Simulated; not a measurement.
# TiCo3: 5 runs along one coordinate

System: TiCo3 (Pm-3m, 4 atoms in the cell).
Method: Kohn-Sham DFT of a periodic cell, r2SCAN, built-in PAW, spin-polarised.

The 5 runs differ only in the geometry, by an even scaling of the cell at fixed fractional positions. The structure derives from an entry of the Crystallography Open Database.

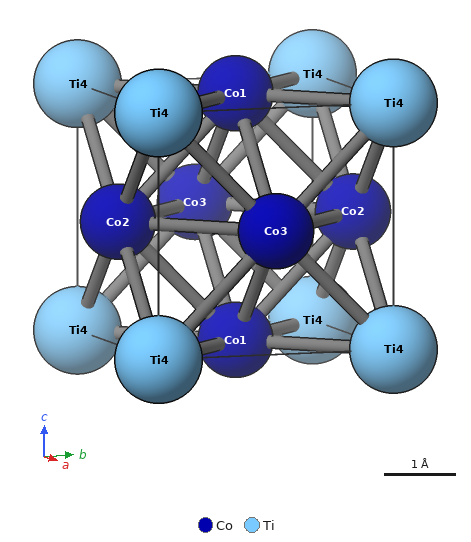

Figure 1. The structure of run 3 (ball-and-stick view of the cell of the calculation, seen slightly off an axis; atoms are numbered from 1 in the order of the input).

**Input of run 3**
```yaml
crystal:
  lattice:
    - [3.5470328349, 0.0, 0.0]
    - [0.0, 3.5470328349, 0.0]
    - [0.0, 0.0, 3.5470328349]
  atoms:
    - { symbol: Co, position: [0.5, 0.5, 0.0], spin: 2.0 }
    - { symbol: Co, position: [0.5, 0.0, 0.5], spin: 2.0 }
    - { symbol: Co, position: [0.0, 0.5, 0.5], spin: 2.0 }
    - { symbol: Ti, position: [0.0, 0.0, 0.0], spin: 1.0 }
hamiltonian:
  xc: r2scan
  pseudopotentials: { kind: paw }
magnetization:
  spin_polarized: true
kpoints:
  mp_grid: { grid: [8, 8, 8] }
scf:
  occupations: { method: fermi_dirac, width: 0.05 }
output:
  forces: true
  stress: true
  eigenvalues: true
```

Command:
```bash
dft run input.yaml --threads 2 --pin off --max-ram 5632MiB --backend cpu --events-out ev --progress --plain --runs-dir out
```

Run 2 differs from it as follows:
```diff
-    - [3.5470328349, 0.0, 0.0]
-    - [0.0, 3.5470328349, 0.0]
-    - [0.0, 0.0, 3.5470328349]
+    - [3.522737327, 0.0, 0.0]
+    - [0.0, 3.522737327, 0.0]
+    - [0.0, 0.0, 3.522737327]
```

**Results, with one run withheld**

```csv
run,volume per atom (Å³),"free energy per atom, from the lowest run given (meV)",pressure (GPa)
1,10.701,43.83,18.31
2,10.929,?,?
3,11.157,7.51,7.61
4,11.384,0.00,3.05
5,12.067,11.65,−7.86
```

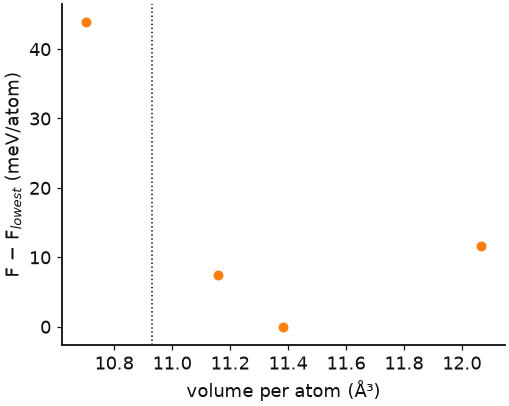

Figure 2. Free energy per atom of the runs given; the dotted line marks run 2.

Fit the runs given and predict run 2.

A quadratic polynomial in V^(−2/3) (the Birch–Murnaghan form), fitted to the 4 runs given, misses them by at most 0.04 meV per atom. With x = V^(−2/3) − 0.19847 Å⁻², it reads F = 1.742 + 2430.9 x + 4.3048e+05 x² (meV per atom). At run 2 it gives 21.94 meV per atom, and the run itself gives 21.87. The slope of the fit gives a pressure −dF/dV of 12.66 GPa there, and the run prints 12.68 GPa. The fit has its minimum at 11.556 Å³ per atom, where V d²F/dV² gives 203 GPa: the bulk modulus at this level, since symmetry fixes the shape and the positions.

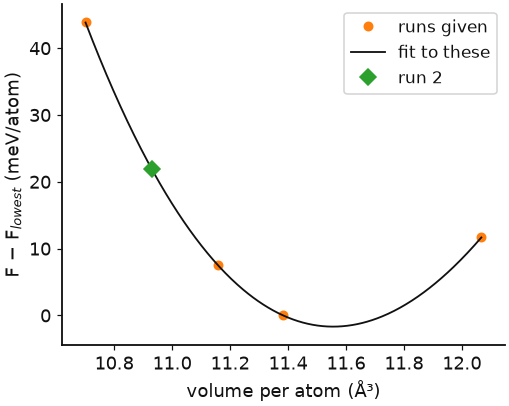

Figure 3. The fit and the withheld run.

**Output, shortened to warnings, some set-up lines, iterations and results (run 2)**
```
Basis set: ecut = 500 eV, 1141 PW (Γ), exchange–correlation on 108×108×108 points (64 copies of the dense FFT grid, shifted against one another)
Symmetry: 48 space group operations
k-points: 35 of 512
Initial density: superposition of atomic densities (chi_scale 0.1, normalization cell)
[...]
SCF iter   1: F=—  HF=-17896.290575 eV  |F-HF|=—  |Δ(HF+E_count)|=         —  Δρ=9.03e-2 (↑9.03e-2 ↓5.42e-2)  dr2=4.14e0  dr2_τ=6.10e-2  dr2_m=7.21e-1  M=4.623 μB ∫|m|=4.960 …
SCF iter   2: F=—  HF=-17895.515959 eV  |F-HF|=—  |Δ(HF+E_count)|=   7.75e-1  Δρ=3.77e-2 (↑3.77e-2 ↓2.58e-2)  dr2=9.32e-1  dr2_τ=3.06e-2  dr2_m=1.94e-1  M=3.711 μB ∫|m|=4.930 …
SCF iter   3: F=—  HF=-17896.919319 eV  |F-HF|=—  |Δ(HF+E_count)|=    1.40e0  Δρ=2.40e-2 (↑1.97e-2 ↓2.40e-2)  dr2=6.03e-1  dr2_τ=3.68e-3  dr2_m=5.26e-2  M=3.059 μB ∫|m|=4.948 …
SCF iter   4: F=—  HF=-17898.910135 eV  |F-HF|=—  |Δ(HF+E_count)|=    1.99e0  Δρ=1.52e-2 (↑1.52e-2 ↓8.21e-3)  dr2=2.20e-1  dr2_τ=6.90e-4  dr2_m=1.71e-2  M=2.891 μB ∫|m|=4.952 …
SCF iter   5: F=—  HF=-17899.463556 eV  |F-HF|=—  |Δ(HF+E_count)|=         —  Δρ=7.83e-3 (↑7.83e-3 ↓7.81e-3)  dr2=8.61e-2  dr2_τ=7.83e-4  dr2_m=8.40e-3  M=2.885 μB ∫|m|=4.959 …
[... 11 lines ...]
SCF iter  17: F=—  HF=-17899.614059 eV  |F-HF|=—  |Δ(HF+E_count)|=   1.41e-6  Δρ=2.15e-5 (↑1.40e-5 ↓2.15e-5)  dr2=4.17e-7  dr2_τ=1.83e-9  dr2_m=7.66e-9  M=2.874 μB ∫|m|=4.916 …
SCF iter  18: F=—  HF=-17899.614059 eV  |F-HF|=—  |Δ(HF+E_count)|=   2.50e-7  Δρ=7.44e-6 (↑5.17e-6 ↓7.44e-6)  dr2=2.05e-8  dr2_τ=3.44e-10  dr2_m=1.92e-9  M=2.874 μB …
SCF iter  19: F=—  HF=-17899.614059 eV  |F-HF|=—  |Δ(HF+E_count)|=   1.94e-7  Δρ=4.58e-6 (↑3.52e-6 ↓4.58e-6)  dr2=9.03e-9  dr2_τ=1.63e-10  dr2_m=1.07e-9  M=2.874 μB …
SCF iter  20: F=-17899.614059 eV  HF=-17899.614059 eV  |F-HF|=7.79e-9  |Δ(HF+E_count)|=   6.15e-8  Δρ=3.28e-6 (↑2.59e-6 ↓3.28e-6)  dr2=2.75e-9  dr2_τ=1.34e-10  dr2_m=1.77e-9  …
SCF 1 converged in 20 iterations: F = -17899.614059 eV  dr2 = 2.75e-9
this state was not tested for a lower state beside it, because the mixer in use, unlike msr1, does not test its closes by its own steps (another_mixer; see scf.mixing.algorithm and scf.lower_state_search)
SCF converged after 20 iterations
Magnetization: 2.8737 μB (32.9369 up, 30.0631 down)
Absolute magnetization: 4.9192 μB (∫|ρ↑−ρ↓|, with the PAW one-centre terms)
Spin contamination: 0.3681 ħ² per cell (⟨S²⟩ above its minimum at these occupations)
Per-site moments (μB) at R_I (Å): [(1.2862474220869367, 1.0275174740575275), (1.2862474220869364, 1.0275174740575275), (1.2862474220869375, 1.0275174740575275), (-0.5476116896107295, 1.0275174740575275)]
Free energy (F): -17899.614059 eV
Harris-Foulkes:  -17899.614059 eV  (|F-HF|=7.79e-9)
Internal energy: -17899.585486 eV  (E = F + TS)
E sigma→0 (E₀):  -17899.599773 eV
Entropy (-TS):   -0.028573 eV (-7.143 meV/atom)
Fermi energy:    19.510828 eV
--- Per-component energies (eV) ---
  E_band       = -861.781451
  E_kinetic    = 1652.056978
  E_local      = -9273.966142  (includes V_loc(G=0)·N_el)
  E_nonlocal   = 1373.897275
  E_hartree    = 3935.821532
  E_xc         = -571.176996
  E_vxc        = -830.864336  (∫ρ·V_xc dr)
  E_paw        = -5630.685991  (= ΣΔE_a)
  E_vpaw       = -1708.521999  (= ΣTr[D̂ρ^β])
  E_aug_tail   = 0.000205  (compensation charges beyond the density's cutoff)
  E_vtau       = 53.970901  (kinetic-family band-sum trace: ∫τ·v_τ [+ j·A + Jᵃ·Aᵃ] dr)
  E_ewald      = -9384.393272
  E_core_change = -1.139076  (= ΣΔE_core)
  E_smearing   = -0.028573  (= −TS)
  E_closure    = 0.000000  (closes the sum)
  Σ components = -17899.614059   (vs F -17899.614059, Δ=0.00e0)
--- Forces (eV/Å), atoms counted from 1 ---
  atom   1  Co     0.00000000     0.00000000    -0.00000000
  atom   2  Co    -0.00000000    -0.00000000    -0.00000000
  atom   3  Co     0.00000000     0.00000000    -0.00000000
  atom   4  Ti    -0.00000000    -0.00000000    -0.00000000
  max |Σ_I F_I| component: 1.79e-28 eV/Å
--- Stress (GPa, compression-positive) ---
       12.683097       0.000000       0.000000
        0.000000      12.683097       0.000000
        0.000000       0.000000      12.683097
  P = ⅓ Tr σ = 12.6831 GPa (126.831 kbar)
```

The program warns: no lower state was ruled out. Points of doubt noted for this run: state may lie high.
